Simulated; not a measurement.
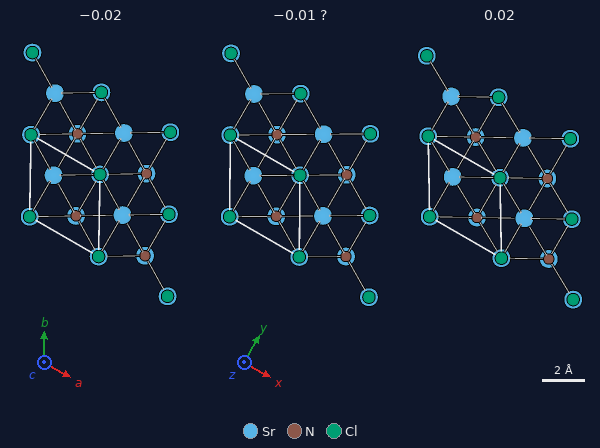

A scan of a crystal of Sr₂NCl (R-3m): the cell is strained along x and oppositely along y, with the atoms kept at their fractional coordinates. x, y and z are the Cartesian axes of the input. Style: ball-and-stick. Shown: the conventional cell (3 times the calculation's cell), repeated 2 × 2 × 1 with one cell outlined, along the c axis. Lengths and directions refer to the drawn axes.

Computed with an electronic-structure code, DFT LDA, scalar-relativistic, plane waves, PAW. Set-up: plane-wave cutoff 420 eV; k-point mesh 12 × 12 × 12; occupations gaussian; smearing width 0.05 eV; no spin polarisation. Energies (free energies at the smearing named) are counted from the cell as listed in its source, which wasn't relaxed.

```csv
strain,energy change (meV/atom)
−0.0200,3.80
−0.0150,2.13
−0.0100,?
−0.0050,0.23
0.0000,0.00
0.0050,0.23
0.0100,0.92
0.0150,2.07
0.0175,2.81
0.0200,3.66
```

**Fill in the missing row.**

A straight line between the two neighbours gives 1.18 meV/atom. A cubic through the four nearest rows (−0.0200, −0.0150, −0.0050, 0.0000) gives, with Lagrange weights, (−0.1667)(3.80) + (0.6667)(2.13) + (0.6667)(0.23) + (−0.1667)(0.00) = 0.94 meV/atom. The calculation gives 0.94 meV/atom, so the cubic is right to the digits shown and the straight line 0.24 meV/atom too high, as the curve bends upwards here.

The whole profile:

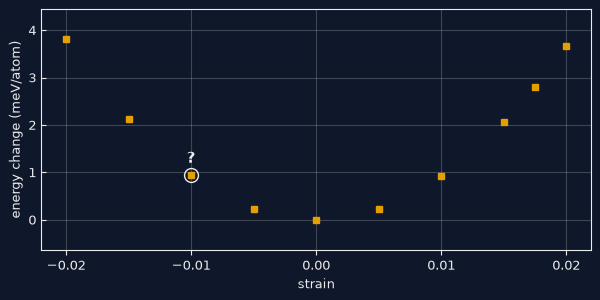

Time and hardware: 10 of the runs behind this (LDA single point; inputs of 4 atoms) took 20 to 70 s of wall time each (median 50 s), on one thread of Arm Neoverse V1. Launch command: `dft run input.yaml --threads 1 --pin off --max-ram 2560MiB --backend cpu --events-out ev --progress --plain --runs-dir out`. The hosts were shared, and the program was a development build.
